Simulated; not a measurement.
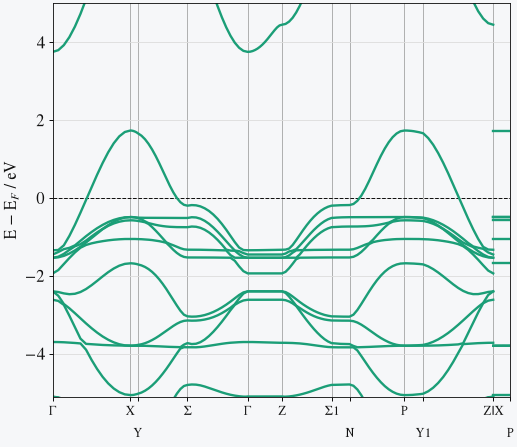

Band structure. Energies are counted from the Fermi level.

### Which Bravais lattice do the labels of the path belong to?

A body-centred tetragonal lattice: the path Γ–X–Y–Σ–Γ–Z–Σ1–N–P–Y1–Z|X–P runs through the special points of its Brillouin zone.

Calculation on CuF2, space group I4/mmm (No. 139), 3 atoms in the primitive cell; a = 3.733 Å, c = 11.934 Å (tetragonal axes).

Method: PBEsol, built-in PAW, no spin polarisation, no spin-orbit coupling, 10×10×10 k mesh, 420 eV cutoff, Fermi-Dirac smearing of 0.05 eV.

### Is there a gap at the Fermi level?

A metal: 1 band crosses the Fermi level along this path.

### On which lines of the path do bands cross the Fermi level?

Bands cross the Fermi level on Γ–X, Y–Σ, N–P and Y1–Z, and not on X–Y, Σ–Γ, Γ–Z, Z–Σ1, Σ1–N, P–Y1 and X–P.

### Which levels at Y1 lie nearest to the Fermi level?

At Y1 the nearest levels lie 0.51 eV below and 1.66 eV above the Fermi level.

An odd number of electrons without spin polarisation forces a metal; a magnetic or distorted state may lie lower. The run has no spin polarisation, though such a crystal can be magnetic. Semilocal functionals often make such compounds metallic where correlation or magnetic order opens a gap, which also shifts bond lengths. The PAW data sets were made with another functional. The cell comes from a database of computed structures, and whether it is the stable form of this composition wasn't checked. In reduced coordinates of the cell that was run, X is (−0.5, 0.5, 0), Y is (−0.5, 0.5, −0.049), Σ is (−0.274, 0.274, −0.274), Z is (0.5, 0.5, −0.5), Σ1 is (0.274, 0.726, −0.726), N is (0, 0.5, −0.5), P is (−0.25, 0.75, −0.25) and Y1 is (0.049, 0.951, −0.5).

Cost: a run of the PBEsol band structure behind this (3 atoms in its input) took 13 s of wall time on one thread of Intel Xeon at 2.3 GHz, with a peak memory of 0.47 GiB. The command was `dft run input.yaml --threads 1 --pin off --max-ram 3584MiB --backend cpu --events-out ev --progress --plain --runs-dir out`. The host was shared, and the program was a development build.
